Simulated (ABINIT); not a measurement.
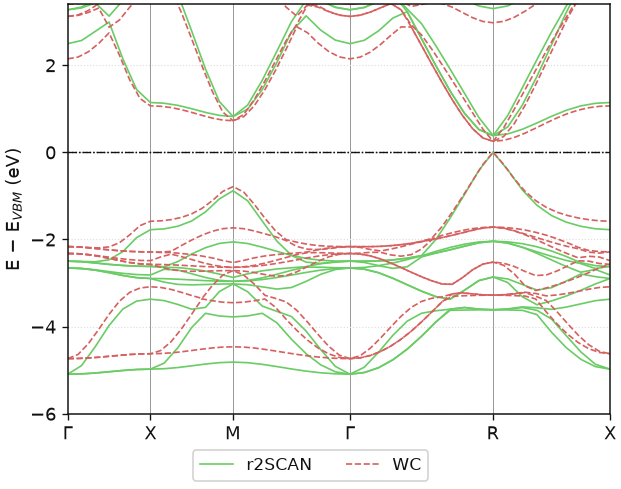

Band structures of cubic perovskite-type CsSnI$_{3}$, space group Pm-3m (No. 221), 5 atoms in the cell (cubic a = 6.206 Å), by two methods on the same cell. Each is counted from its own valence-band top.

What changes from one method to the other?

Answer. r2SCAN gives a gap of 0.38 eV along the path and WC gives a gap of 0.25 eV along the path.

Settings. r2SCAN: JTH PAW PBE v2.0, no spin polarisation, no spin-orbit coupling, 5×5×5 k mesh, 707 eV cutoff, Fermi-Dirac smearing of 0.05 eV (ABINIT 10.8.3 (patched build)). WC: JTH PAW PBE v2.0, no spin polarisation, no spin-orbit coupling, 5×5×5 k mesh, 599 eV cutoff, Fermi-Dirac smearing of 0.05 eV (ABINIT 10.8.3 (patched build)).

The PAW data sets were made with another functional. The cell was measured hot, at 500 K. Spin-orbit coupling is left out, which matters for I and Sn. LDA, GGA and most meta-GGA functionals understate gaps. CsSnI3 is cubic only at high temperature; at room temperature it is distorted.

Wall time of the runs with 5 atoms in the input: r2SCAN band structure, 3.9 min on 4 MPI ranks of Intel Xeon 6975P-C (Granite Rapids); WC band structure, 11 min on one thread of Intel Xeon at 2.7 GHz. The times give a sense of scale, and aren't a controlled comparison. The hosts were shared, so the times are rough.
